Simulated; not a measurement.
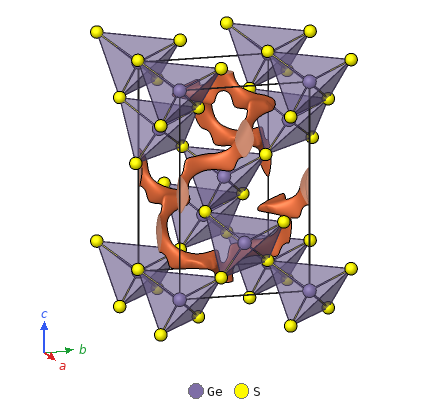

Bond-valence mismatch map for Li+ in GeS2 in space group I-42d: the orange surface encloses the points where |V − 1| < 0.3 v.u. (1×1×1 cells, view slightly off an axis). Pale faces close the region where the drawn box cuts it.

At each point the valence sum V of a Li+ ion is computed from the anions within 5 Å (s = exp((R0 − d)/b), R0 fitted to published crystal structures with b = 0.37 Å; R0: Li+–S 1.950 Å). Points too close to the other cations are excluded (2.0 Å from Ge). Li+ is a guest here, not part of the formula. This is an empirical screen for pathways, not an energy calculation.

The cell is taken from a calculation's input that goes back to an entry of the Crystallography Open Database (an earlier step may have relaxed or displaced it).

```yaml
crystal:
  lattice:
    - [5.79269, 0.00000, 0.00000]
    - [0.00000, 5.79269, 0.00000]
    - [0.00000, 0.00000, 9.10913]
  atoms:
    - { symbol: Ge, position: [0.00000, 0.00000, 0.00000] }
    - { symbol: Ge, position: [0.00000, 0.50000, 0.25000] }
    - { symbol: S, position: [0.22389, 0.25000, 0.12500] }
    - { symbol: S, position: [0.75000, 0.27611, 0.37500] }
    - { symbol: S, position: [0.77611, 0.75000, 0.12500] }
    - { symbol: S, position: [0.25000, 0.72389, 0.37500] }
    - { symbol: Ge, position: [0.50000, 0.50000, 0.50000] }
    - { symbol: Ge, position: [0.50000, 0.00000, 0.75000] }
    - { symbol: S, position: [0.72389, 0.75000, 0.62500] }
    - { symbol: S, position: [0.25000, 0.77611, 0.87500] }
    - { symbol: S, position: [0.27611, 0.25000, 0.62500] }
    - { symbol: S, position: [0.75000, 0.22389, 0.87500] }
```

> What pathways for Li+ does the map suggest at this level?

The regions form a three-dimensional network.

> At which mismatch do paths open?

From a mismatch of about 0.20 v.u. the regions form a three-dimensional network. These are grid estimates, good to about 0.1 v.u.

The PBE single point behind this (6 atoms in its input) took 2.8 min (wall time) on one thread of Arm Neoverse V1. The command was `dft run input.yaml --threads 1 --pin off --max-ram 2560MiB --backend cpu --events-out ev --progress --plain --runs-dir out`. The host was shared with other jobs. The program was a development build.
